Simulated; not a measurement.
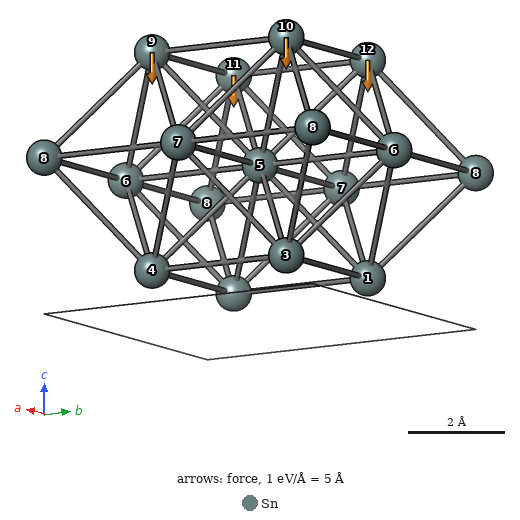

Starting geometry of a slab of composition Sn (cut from the I4/mmm phase) with the computed forces as orange arrows. A ball-and-stick model of the cell of the calculation, outlined in the plane, without the vacuum, seen from a free direction.

Case: clean slab, lower planes held. The slab is the (1 1 0) face of Sn. 4 atoms are held fixed.

The calculation used an electronic-structure code, DFT PBE+D3(BJ), scalar-relativistic, plane waves, PAW.

Input file:
```yaml
crystal:
  lattice:
    - [6.8363002999, 0.0, 0.0]
    - [0.6307727893, 6.80713798, 0.0]
    - [0.0, 0.0, 20.6055862592]
  atoms:
    - { symbol: Sn, position: [0.25, 0.75, 0.3882442314] }
    - { symbol: Sn, position: [0.25, 0.25, 0.3882442314] }
    - { symbol: Sn, position: [0.75, 0.75, 0.3882442314] }
    - { symbol: Sn, position: [0.75, 0.25, 0.3882442314] }
    - { symbol: Sn, position: [0.5, 0.5, 0.5] }
    - { symbol: Sn, position: [0.5, 0.0, 0.5] }
    - { symbol: Sn, position: [0.0, 0.5, 0.5] }
    - { symbol: Sn, position: [0.0, 0.0, 0.5] }
    - { symbol: Sn, position: [0.75, 0.25, 0.6117557686] }
    - { symbol: Sn, position: [0.75, 0.75, 0.6117557686] }
    - { symbol: Sn, position: [0.25, 0.25, 0.6117557686] }
    - { symbol: Sn, position: [0.25, 0.75, 0.6117557686] }
basis:
  ecutwfc: 420
kpoints:
  mp_grid: { grid: [3, 3, 1] }
hamiltonian:
  xc: pbe
  dispersion: d3bj
scf:
  occupations: { method: gaussian, width: 0.1 }
output:
  forces: true
  eigenvalues: true
  write_density: true
  write_potential: true
  elf: true
  volumetric_format: npy
relax:
  adjacent_minimum: "off"
  f_tol: 0.03
  max_steps: 70
  constraints: [{ sites: [0, 1, 2, 3] }]
efield:
  axis: 3
  dipole_correction: true
  ramp_width: 0.04
```

Run as
```bash
dft run input.yaml --threads 4 --pin off --max-ram 10240MiB --backend cpu --events-out ev --progress --plain --runs-dir out
```

**What follows when this structure is relaxed?**

It isn't relaxed: the largest force vector, on Sn atoms, is 0.14 eV/Å. The atoms end up moving mostly along the starting forces (cosine between the two patterns 0.90). After 3 accepted moves (4 points after the start) the energy has fallen by 0.112 eV per cell of the calculation. Largest force component: 0.14 eV/Å at the start, 0.0026 eV/Å at the end. The line search rejected the trial step at point 3 of the run, counted from 0. The largest moves, 0.33 Å, are those of Sn9, Sn10, Sn11 and Sn12. Sn9 goes along the normal (−c). The cell doesn't change. Near-neighbour distances that change, for instance: Sn1–Sn5 3.257 → 3.141 Å, Sn1–Sn6 3.418 → 3.308 Å.

Cost: a run of the PBE+D3(BJ) relaxation behind this (12 atoms in its input) needed 30 s on 4 threads of AMD EPYC 9R14 (Zen 4), with a peak memory of 1.9 GiB. The host was shared, so the time is rough. The program was a development build.
